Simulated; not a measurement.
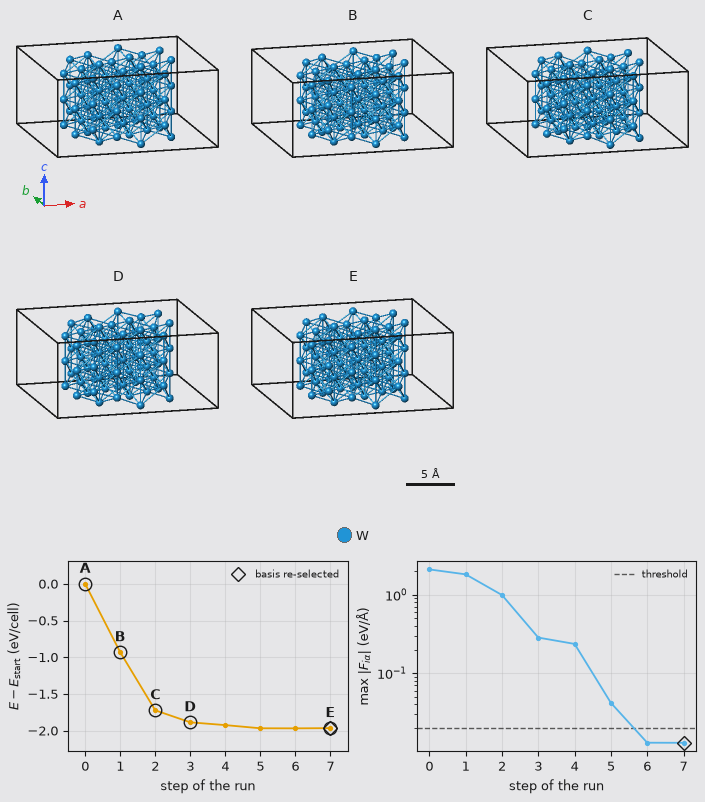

Frames of a relaxation of a wire of composition W, marked on the history of the run. A ball-and-stick model of the 3 repeat of the cell, with the vacuum cut short, seen slightly off an axis.

Case: wire along [1 1 1], 22 atoms a period.

These are results of DFT PBE, scalar-relativistic, plane waves, PAW, not measurements. Set-up: plane-wave cutoff 420 eV; k-point mesh 1 × 1 × 19; occupations gaussian; smearing width 0.05 eV; no spin polarisation; cell relaxed at fixed a, b, alpha, beta, gamma; force threshold 0.02 eV/Å; at most 45 steps.

**Describe the path.**

The energy falls by 1.965 eV per cell of the calculation in 6 accepted moves (7 points after the start). Largest force component: 2.1 eV/Å at the start, 0.013 eV/Å at the end. At 1 point the geometry stayed and the basis and grid were re-selected for the new cell (energy shift of 2.9 meV per cell of the calculation at most each time). The largest moves relative to the centre of the atoms, 0.17 Å, are those of W atoms. Along the periodic axis the drawn cell goes c 8.271 → 8.109 Å (−2.0 %). Some distances before and after: W–W 3.184 → 3.019 Å, W–W 2.757 → 2.597 Å, W–W 2.757 → 2.632 Å, W–W 3.184 → 3.074 Å. Cost: 11 min on 4 threads of Arm Neoverse V2, on a shared host, peak memory 4.1 GiB. Energy changes below include the shifts from bases selected anew. From step 0 to 1: W atoms move most (0.19 Å), energy −0.932 eV per cell of the calculation. From step 1 to 2: W atoms move most (0.17 Å), energy −0.790 eV per cell of the calculation. From step 2 to 3: W atoms move most (0.19 Å), energy −0.164 eV per cell of the calculation. From step 3 to 7: W atoms move most (0.10 Å), energy −79.1 meV per cell of the calculation.
